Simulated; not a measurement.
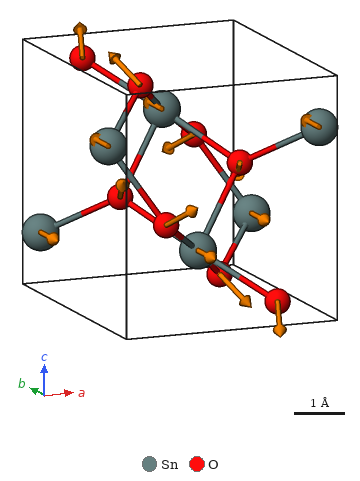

A relaxation of crystalline SnO2 (set up in Pbcn). The starting structure is drawn; orange arrows show the displacements (the part carried along by the change of the cell is left out), magnified 30 times.

A ball-and-stick model of the cell of the calculation, seen slightly off an axis.

Case: volume × 0.91, shape and atoms relaxed.

Level of theory: DFT LDA, scalar-relativistic, plane waves, PAW. Set-up: plane-wave cutoff 420 eV; k-point mesh 6 × 6 × 6; occupations gaussian; smearing width 0.02 eV; no spin polarisation; cell relaxed at fixed volume; force threshold 0.01 eV/Å; at most 30 steps.

Question: What did the optimiser do to the structure, and how much energy did it gain?

Answer: The largest moves relative to the cell, 0.037 Å, are those of O atoms. Largest moves by element: O 0.037 Å, Sn 0.030 Å. The drawn cell changes at constant volume: a 4.585 → 4.623 Å (+0.8 %), b 5.487 → 5.451 Å (−0.7 %), c 5.043 → 5.034 Å (−0.2 %). Some distances before and after: O–Sn 2.041 → 2.051 Å, O–Sn 2.002 → 2.009 Å. Bond angles that change, for instance: O–Sn–O 156.0° → 152.6°. The space group stays Pbcn (No. 60). The energy falls by 20.6 meV per cell of the calculation in 6 accepted moves (8 points after the start). Largest force component: 0.11 eV/Å at the start, 0.0003 eV/Å at the end. Pressure: 23.52 GPa at the start and 21.81 GPa at the end. The SCF was repeated twice at an unchanged geometry on a basis and grid sized afresh for the cell, which shifted the energy by 0.9 meV per cell of the calculation at most. Cost: 2.7 min on 2 threads of Arm Neoverse V2, with other jobs on the host, peak memory 0.64 GiB.
